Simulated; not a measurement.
**Band-structure calculation, with input and output: BiS2**

- system: BiS2 (12 atoms in the cell)
- method: DFT r2SCAN, scalar-relativistic, plane waves, PAW, no spin polarisation

The structure derives from a Materials Project entry. Figures and captions count atoms from 1; the log counts them from 0 in places.

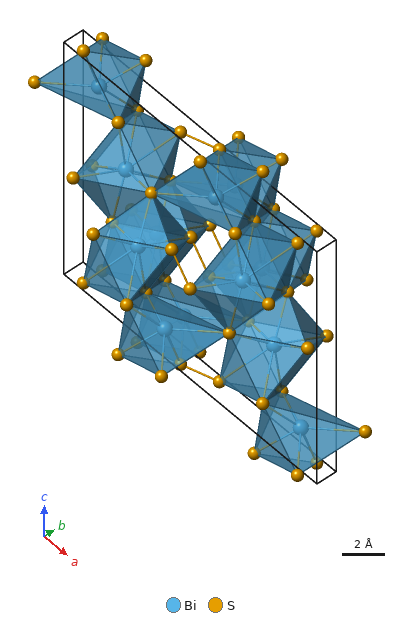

**Figure 1.** The structure as given in the input (polyhedral view of the cell 2 times as large as that of the calculation, set on its symmetry axes, seen slightly off an axis; polyhedra are completed across the faces of the cell). An atom can appear more than once, as a periodic image.

The input:
```yaml
crystal:
  lattice:
    - [7.878450245, -1.9965712457, 0.034098489]
    - [7.878450245, 1.9965712457, 0.034098489]
    - [-6.9420619399, 0.0, 8.8047083546]
  atoms:
    - { symbol: Bi, position: [0.7072331335, 0.7072331335, 0.6130218308] }
    - { symbol: Bi, position: [0.6010695017, 0.6010695017, 0.8744218848] }
    - { symbol: Bi, position: [0.3989304983, 0.3989304983, 0.1255781152] }
    - { symbol: Bi, position: [0.2927668665, 0.2927668665, 0.3869781692] }
    - { symbol: S, position: [0.6535058669, 0.6535058669, 0.337529168] }
    - { symbol: S, position: [0.2145003993, 0.2145003993, 0.8475970476] }
    - { symbol: S, position: [0.0769199359, 0.0769199359, 0.0320342846] }
    - { symbol: S, position: [0.7854996007, 0.7854996007, 0.1524029524] }
    - { symbol: S, position: [0.9635266446, 0.9635266446, 0.5520897753] }
    - { symbol: S, position: [0.9230800641, 0.9230800641, 0.9679657154] }
    - { symbol: S, position: [0.3464941331, 0.3464941331, 0.662470832] }
    - { symbol: S, position: [0.0364733554, 0.0364733554, 0.4479102247] }
basis:
  ecutwfc: 500
kpoints:
  mp_grid: { grid: [8, 8, 4] }
  band_path:
    path:
      - [[0.0, 0.0, 0.0], [-0.27585989, 0.27585989, 0.0]]
      - [[-0.72414011, -0.27585989, 0.0], [-0.5, -0.5, 0.0], [0.0, 0.0, 0.0], [-0.5, -0.5, 0.5], [-0.74651742, -0.25348258, 0.5]]
      - [[-0.25348258, 0.25348258, 0.5], [0.0, 0.0, 0.5], [0.0, 0.0, 0.0]]
      - [[-0.5, 0.0, 0.5], [0.0, 0.0, 0.0], [-0.5, 0.0, 0.0]]
    npoints: 10
hamiltonian:
  xc: r2scan
scf:
  occupations: { method: gaussian, width: 0.02 }
  n_extra_bands: 30
output:
  forces: true
  stress: true
  eigenvalues: true
  populations: true
  dos: { projected: true, de: 0.02, nscf_kmesh: { grid: [12, 12, 6] } }
  bader: false
  write_density: true
  write_potential: true
  elf: true
  volumetric_format: npy
```

Hardware: 8 threads of Oxide Virtual Turin-like (Zen 5), 32 GiB of memory available, shared host.

Command:
```bash
dft run input.yaml --threads 8 --pin off --max-ram 22528MiB --backend cpu --events-out ev --progress --plain --runs-dir out
```

The program's output:
```
basis.fft_grid_basis auto: the FFT boxes are laid along the combinations [[1, -1, 0], [0, 1, 0], [1, 0, 1]] of the cell's own vectors, 3.993, 8.128 and 9.110 Å long. The dense box has 30×60×72 points. Along the cell's own vectors, as sized, it would have 60×60×90, 2.50 times as many. Of the 4 symmetry operations that the crystal satisfies within crystal.symmetry.tolerance (time reversal apart; of a slab, those that keep its plane) the dense box along the cell's own vectors carries 4, and the one as laid loses 2 of those. basis.fft_grid_basis: typed keeps the cell's own vectors: state it where this run's energies or levels are differenced outside the engine with another run's, or held beside a run that keeps those vectors. Those combinations have planes normal to reciprocal vector 3, as the cell's own vectors have. Each planar average written beside output.write_density, output.write_potential has a row for each plane of the box: 72. The volumetric files lie along those combinations, not along the cell's own vectors: a cube or XSF file states them, and fields.json those of NumPy files.
scf.n_extra_bands = 30 over 54 filled bands (N_el = 108.0): the run solves 84 bands
Engine: dft, x86_64-unknown-linux-gnu
Pseudopotentials: kind: paw
Pseudopotential: Bi, paw, valence charge 15, recommended cutoff 500 eV (meta_gga), Bi.paw
Pseudopotential: S, paw, valence charge 6, recommended cutoff 500 eV (meta_gga), S.paw
Functional definition: r2SCAN
  parameter k0 = 0.174
  parameter k1 = 0.065
  parameter a1 = 4.9479
  exchange = r2scan_x(k0 = k0, k1 = k1, a1 = a1)
  correlation = r2scan_c
Crystal: 12 atoms, lattice volume = 277.939 Å³
Basis set: ecut = 500 eV, 7057 PW (Γ), FFT grids on a1−a2, a2, a1+a3, exchange–correlation on 120×240×288 points (64 copies of the dense FFT grid, shifted against one another)
Bands: 84, of which v1, the nominal top of the filled ones, is band 54 counted from 1 (53 counted from 0)
Symmetry: 4 space group operations
Space group: C2/m (ITA 12), of the structure as read, at distance tolerance 6.5e-5 Å
k-points: 78 of 256
Non-local potential: Bi, projectors of the file, l = 0: 2, l = 1: 2, l = 2: 2, l = 3: 2
Non-local potential: S, projectors of the file, l = 0: 2, l = 1: 2, l = 2: 2
PAW form: soft (Blöchl's): semilocal exchange-correlation on the pseudo side does not see the compensation charge
PAW frozen core: Bi, regenerated for the run's functional (the file was generated under x = pbe(κ = 0.804, μ = 0.2195149727645171), c = pbe(β = 0.06672455060314922))
PAW frozen core: S, regenerated for the run's functional (the file was generated under x = pbe(κ = 0.804, μ = 0.2195149727645171), c = pbe(β = 0.06672455060314922))
PAW one-centre angular grid: Bi, 590 points (default); XC on 160 Gauss nodes
PAW one-centre angular grid: S, 302 points (default); XC on 160 Gauss nodes
Initial density: superposition of atomic densities (neutral atoms: chi_scale 0, normalization atom), corrected by the library's trained network
Initial wavefunctions: pseudopotential atomic-orbital guess
Functional: x = r2scan, c = r2scan; τ floored in thin density (d = 2e-4 eV/Å³)
SCF iter   1: F=—  HF=-56894.542049 eV  |F-HF|=—  |Δ(HF+E_count)|=         —  Δρ=5.20e-3  dr2=6.43e-2  dr2_τ=6.62e-2  ethr=1.77e-3  ⟨swp⟩=6.0  Hψ=29280  notcnv=0  defer=1190
preconditioner: auto → Resta (q_TF=auto, 2.331 Å⁻¹)  ε∞=3.2  [insulator: Δε(μ)=1.297 eV  Ē_g=12.452 eV  σ=0.020 eV  W_gap=1.00  n_scr=60 (ndim 8)  ℏωp=18.4 eV  f_vac=0.001  D(μ)=0.00/eV (n_scr^D=0)  ε∞_Penn≈3.2]
SCF iter   2: F=—  HF=-56894.633136 eV  |F-HF|=—  |Δ(HF+E_count)|=   9.11e-2  Δρ=3.03e-3  dr2=1.99e-2  dr2_τ=7.03e-4  ethr=5.95e-5  ⟨swp⟩=2.7  Hψ=10827  notcnv=0  defer=1850
SCF iter   3: F=—  HF=-56894.634238 eV  |F-HF|=—  |Δ(HF+E_count)|=   1.10e-3  Δρ=1.05e-3  dr2=2.92e-3  dr2_τ=1.66e-4  ethr=1.84e-5  ⟨swp⟩=2.0  Hψ=6612  notcnv=0  defer=1850
SCF iter   4: F=—  HF=-56894.634588 eV  |F-HF|=—  |Δ(HF+E_count)|=   3.50e-4  Δρ=2.00e-4  dr2=2.25e-4  dr2_τ=1.66e-5  ethr=2.70e-6  ⟨swp⟩=2.0  Hψ=6583  notcnv=0  defer=1850
SCF iter   5: F=—  HF=-56894.634580 eV  |F-HF|=—  |Δ(HF+E_count)|=   7.52e-6  Δρ=7.58e-5  dr2=2.47e-5  dr2_τ=1.52e-6  ethr=2.09e-7  ⟨swp⟩=2.0  Hψ=6781  notcnv=0  defer=1850
SCF iter   6: F=—  HF=-56894.634589 eV  |F-HF|=—  |Δ(HF+E_count)|=   8.48e-6  Δρ=2.43e-5  dr2=1.66e-6  dr2_τ=5.54e-8  ethr=2.29e-8  ⟨swp⟩=2.2  Hψ=7046  notcnv=0  defer=1850
SCF iter   7: F=—  HF=-56894.634590 eV  |F-HF|=—  |Δ(HF+E_count)|=   1.13e-6  Δρ=5.66e-6  dr2=1.25e-7  dr2_τ=2.82e-9  ethr=1.54e-9  ⟨swp⟩=2.1  Hψ=7284  notcnv=0  defer=1850
SCF iter   8: F=-56894.634590 eV  HF=-56894.634590 eV  |F-HF|=6.84e-10  |Δ(HF+E_count)|=   5.55e-8  Δρ=1.02e-6  dr2=4.98e-9  dr2_τ=1.41e-10  ethr=9.26e-11  ⟨swp⟩=19.4  Hψ=59004  notcnv=0
SCF 1 converged in 8 iterations: F = -56894.634590 eV  dr2 = 4.98e-9
  greatest PAW one-centre occupation: 0.989 electrons in one spin orbital (limit 2), on the Bi atom at site 2 (counted from 0), in its partial waves of l = 2
```

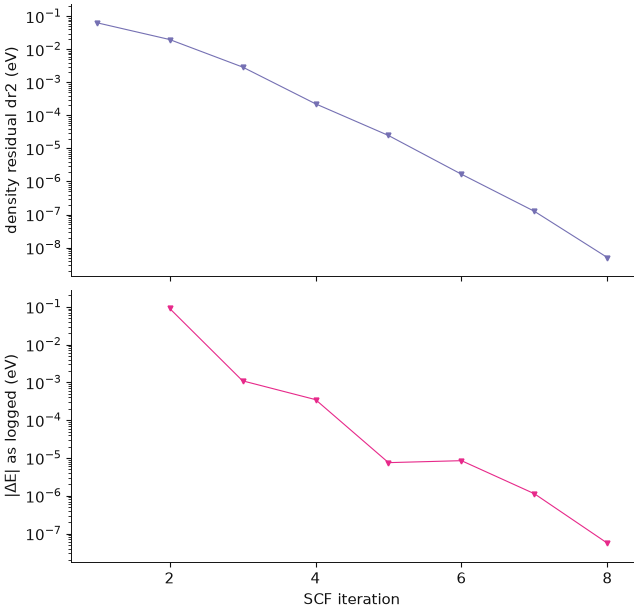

**Figure 2.** Convergence of the self-consistent field: density residual dr2 and size of the energy change against the SCF iteration. The residual falls at every step.

```
NSCF: frozen V_eff on 94 k-points
NSCF: frozen V_eff on 242 k-points
SCF converged after 8 iterations
Free energy (F): -56894.634590 eV
Harris-Foulkes:  -56894.634590 eV  (|F-HF|=6.84e-10)
Internal energy: -56894.634590 eV  (E = F + TS)
E sigma→0 (E₀):  -56894.634590 eV
Fermi energy:    9.015129 eV
--- Per-component energies (eV) ---
  E_band       = -469.610412
  E_kinetic    = 2053.209118
  E_local      = -7163.533356  (includes V_loc(G=0)·N_el)
  E_nonlocal   = 2484.104867
  E_hartree    = 2342.731263
  E_xc         = -1299.999957
  E_vxc        = -1383.782662  (∫ρ·V_xc dr)
  E_paw        = -47629.051771  (= ΣΔE_a)
  E_vpaw       = -1222.827915  (= ΣTr[D̂ρ^β])
  E_aug_tail   = -0.001065  (compensation charges beyond the density's cutoff)
  E_vtau       = 77.757541  (kinetic-family band-sum trace: ∫τ·v_τ [+ j·A + Jᵃ·Aᵃ] dr)
  E_ewald      = -7684.717744
  E_core_change = 2.624055  (= ΣΔE_core)
  E_smearing   = -0.000000  (= −TS)
  E_closure    = -0.000000  (closes the sum)
  Σ components = -56894.634590   (vs F -56894.634590, Δ=0.00e0)
--- Forces (eV/Å), atoms counted from 1 ---
  atom   1  Bi     0.05093195    -0.00000000    -0.07679370
  atom   2  Bi     0.03626269    -0.00000000     0.10932408
  atom   3  Bi    -0.03626269     0.00000000    -0.10932408
  atom   4  Bi    -0.05093195     0.00000000     0.07679370
  atom   5  S      0.05086579    -0.00000000     0.09072332
  atom   6  S     -0.03068336     0.00000000     0.12668954
  atom   7  S     -0.16189078    -0.00000000    -0.13311871
  atom   8  S      0.03068336    -0.00000000    -0.12668954
  atom   9  S      0.09672671     0.00000000    -0.09005062
  atom  10  S      0.16189078     0.00000000     0.13311871
  atom  11  S     -0.05086579     0.00000000    -0.09072332
  atom  12  S     -0.09672671    -0.00000000     0.09005062
  max |Σ_I F_I| component: 5.55e-17 eV/Å
--- Stress (GPa, compression-positive) ---
        2.033227      -0.000000       0.105320
       -0.000000       2.074913      -0.000000
        0.105320      -0.000000       2.106160
  P = ⅓ Tr σ = 2.0714 GPa (20.714 kbar)
--- Band table (eV; the first three rows and the last of 78) ---
  k-point 0: bands = ["-15.4704", "-15.4652", "-15.4438", "-15.4430", "-15.4408", "-15.4307", "-15.4257", "-15.4176", "-15.4152", "-15.4122", "-15.4089", "-15.4073", "-15.4024", "-15.3969", "-15.3938", "-15.3932", "-15.3835", "-15.3743", "-15.3718", "-15.3604", "-7.6450", "-7.1652", "-5.7851", "-5.6983", "-4.7513", "-4.5097", "-4.0366", "-3.7511", "-1.5111", "-1.3621", "-0.9014", "-0.1343", "2.6292", "3.5288", "3.7418", "3.7640", "4.5535", "4.7427", "4.9382", "4.9922", "5.2389", "5.3024", "5.6060", "5.9632", "6.1117", "6.4913", "6.5992", "6.8799", "7.3402", "7.3456", "7.4321", "7.8297", "8.0908", "8.3155", "9.9277", "10.0302", "10.4954", "10.7140", "10.9782", "11.2873", "11.3064", "11.6022", "11.7147", "11.9750", "12.0118", "12.0251", "12.4610", "13.7770", "14.3993", "14.7935", "15.1471", "15.3152", "15.9116", "16.8339", "16.8446", "16.9577", "17.2016", "17.3211", "17.4141", "17.5483", "17.7775", "18.3262", "18.5569", "18.6305"]
  k-point 1: bands = ["-15.4704", "-15.4652", "-15.4438", "-15.4430", "-15.4404", "-15.4322", "-15.4247", "-15.4176", "-15.4151", "-15.4122", "-15.4091", "-15.4073", "-15.4025", "-15.3969", "-15.3938", "-15.3930", "-15.3833", "-15.3743", "-15.3720", "-15.3604", "-7.6030", "-7.2141", "-5.8200", "-5.7512", "-4.5829", "-4.4373", "-4.0627", "-3.8780", "-1.4899", "-1.1257", "-1.0464", "-0.2697", "2.6195", "3.1140", "3.6140", "4.1301", "4.5703", "4.6675", "4.7992", "5.1718", "5.3735", "5.6891", "5.7485", "6.0225", "6.3439", "6.5605", "6.5606", "6.7849", "6.9006", "7.2350", "7.5451", "7.8503", "7.9047", "8.0659", "9.8740", "10.3518", "10.6131", "10.7634", "10.8459", "11.1381", "11.1407", "11.6075", "11.8685", "12.0521", "12.0807", "12.1233", "12.4228", "13.4306", "14.4457", "14.7320", "15.0806", "15.4909", "16.0495", "16.4770", "16.9099", "16.9794", "17.1947", "17.4405", "17.4677", "17.5371", "17.9286", "18.3317", "18.3742", "18.5256"]
  k-point 2: bands = ["-15.4704", "-15.4652", "-15.4438", "-15.4431", "-15.4399", "-15.4335", "-15.4240", "-15.4176", "-15.4151", "-15.4122", "-15.4093", "-15.4073", "-15.4026", "-15.3969", "-15.3938", "-15.3927", "-15.3831", "-15.3743", "-15.3721", "-15.3604", "-7.5454", "-7.2797", "-5.8410", "-5.8030", "-4.4095", "-4.2710", "-4.1615", "-4.0387", "-1.3630", "-1.2796", "-0.7583", "-0.5588", "2.6089", "2.9349", "3.6212", "3.8044", "4.6252", "4.7174", "5.3332", "5.3744", "5.4424", "5.6059", "5.8151", "6.2160", "6.5263", "6.5869", "6.6193", "6.6708", "6.7816", "7.2311", "7.3263", "7.3816", "7.8742", "8.0373", "10.0028", "10.2842", "10.6480", "10.9152", "10.9167", "10.9583", "11.3032", "11.3826", "11.9661", "11.9998", "12.1798", "12.2182", "12.5209", "13.0685", "14.3683", "14.8736", "15.0207", "15.2093", "16.4230", "16.6677", "16.7646", "17.0633", "17.2707", "17.4619", "17.5154", "17.5505", "17.8441", "17.8806", "18.4008", "18.4540"]
  k-point 77: bands = ["-15.4705", "-15.4652", "-15.4441", "-15.4428", "-15.4406", "-15.4300", "-15.4271", "-15.4176", "-15.4155", "-15.4122", "-15.4089", "-15.4073", "-15.4028", "-15.3971", "-15.3935", "-15.3921", "-15.3834", "-15.3743", "-15.3717", "-15.3604", "-7.4386", "-7.1767", "-6.2071", "-6.1677", "-4.4134", "-4.3498", "-3.1228", "-3.0105", "-2.5289", "-2.4492", "-0.4369", "-0.3521", "3.3520", "3.7234", "4.0317", "4.0731", "4.2330", "4.3412", "4.4199", "4.5350", "5.6656", "5.7860", "6.0318", "6.0319", "6.2325", "6.6124", "6.6866", "6.7468", "6.9468", "7.0988", "7.1592", "7.2908", "7.8549", "7.9261", "10.0792", "10.3895", "10.5824", "10.7885", "11.2868", "11.3497", "11.5588", "11.7352", "12.0526", "12.1027", "12.1340", "12.4459", "12.6625", "12.6639", "14.2296", "14.3825", "15.4687", "16.0121", "16.3024", "16.4463", "16.4973", "16.6211", "17.0304", "17.0520", "17.3577", "17.7898", "17.9201", "18.0137", "18.2649", "18.4528"]
--- Löwdin populations: 12 sites ---
  site symbol       q [e]
     0     Bi     14.1193
     1     Bi     14.1387
     2     Bi     14.1387
     3     Bi     14.1193
     4      S      6.4812
     5      S      6.5060
     6      S      6.1803
     7      S      6.5060
     8      S      6.2647
     9      S      6.1803
    10      S      6.4812
    11      S      6.2647
  spilling = 0.005738 (of n_electrons = 108.000000)
```

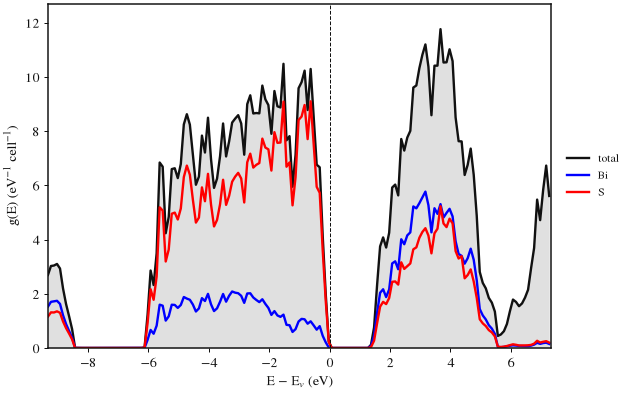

**Figure 3.** Density of states (projected on Löwdin-orthogonalised atomic shells), with energies from the valence-band top. There is a gap of 1.35 eV on the k-point mesh.

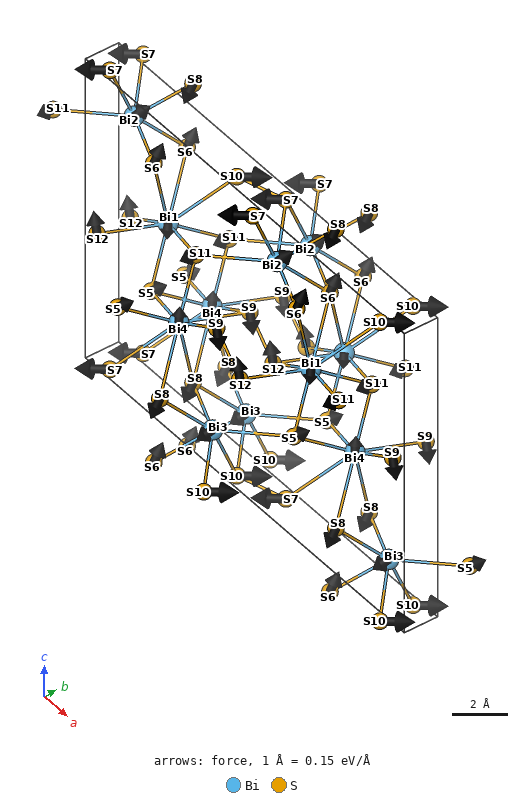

**Figure 4.** Forces on the atoms as black arrows (ball-and-stick view of the cell 2 times as large as that of the calculation, set on its symmetry axes, seen slightly off an axis; bonded neighbours outside the cell are drawn too; atoms are numbered from 1 in the order of the input). The largest act on S7, S10 (0.21 eV/Å); S6, S8, S9, S12 (0.13 eV/Å); Bi2, Bi3 (0.12 eV/Å); S5, S11 (0.10 eV/Å), among others. The geometry is not a stationary point of this energy.

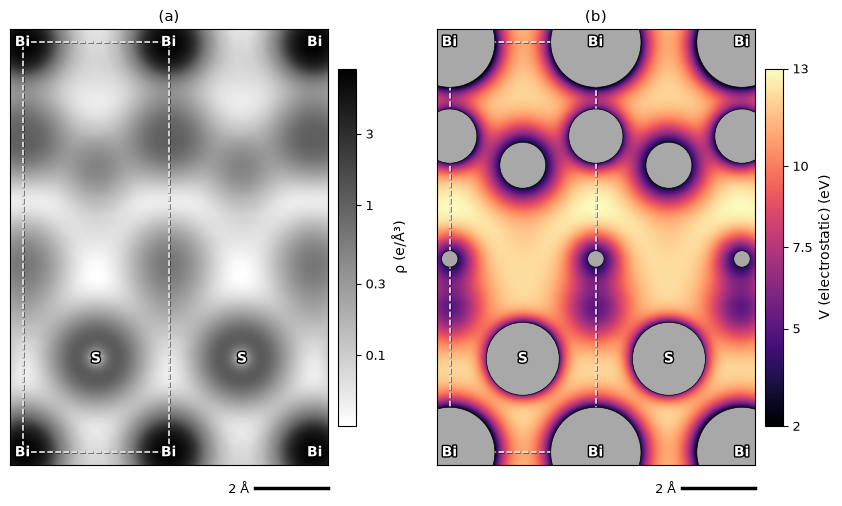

**Figure 5.** (a) valence pseudo-density; (b) electrostatic potential energy of an electron on the (100) plane of the conventional cell. Grey discs, where drawn, cover atomic cores. Away from the nuclei the density in this plane falls to 0.03 e/Å³ at its lowest. Outside the cores the potential energy rises away from the atoms and is highest about 1.7 Å from the nearest atoms; outside the discs it spans about 10 eV, and its zero is arbitrary. The plotted fields are those of the smooth pseudo-waves, so they aren't physical inside the PAW spheres.

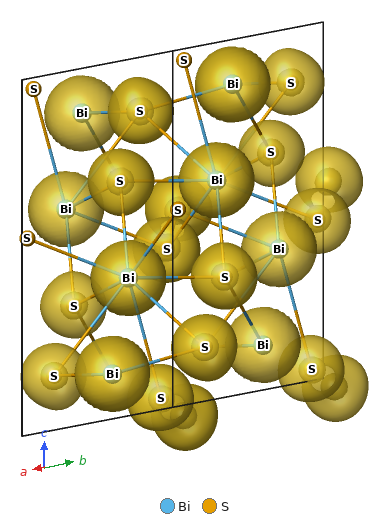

**Figure 6.** Isosurface of the valence charge density (pseudo) at 0.8 e/Å³ (yellow), seen along [110]. Sticks mark near contacts. The outline is the cell set on symmetry axes. At this value the density breaks into separate islands; it holds about 55 % of the electrons treated as valence (semicore included). It is pinched off along the Bi–S (2.65 Å), Bi–S (2.76 Å) and Bi–S (2.82 Å) contacts. On the grid the lowest density along these lines, outside the cores, is 0.99 e/Å³ (S–S, 2.06 Å), 0.44 e/Å³ (Bi–S, 2.65 Å), 0.35 e/Å³ (Bi–S, 2.76 Å) and 0.32 e/Å³ (Bi–S, 2.82 Å).

Summary:

| quantity | value |
| --- | --- |
| outcome | converged |
| space group (tolerance 0.01 Å) | C2/m (12) |
| electrons treated | 108 |
| free energy | −56894.6346 eV |
| Fermi energy | 9.015 eV |
| gap on the k-point mesh | 1.35 eV |
| gap on the band path | 1.43 eV |
| pressure | 2.07 GPa |
| largest force (length of the vector) | 0.210 eV/Å |
| wall time | 72 s (CPU time 9 min) |
| peak memory | 4.7 GiB |

Spin–orbit coupling is left out, which matters for Bi.
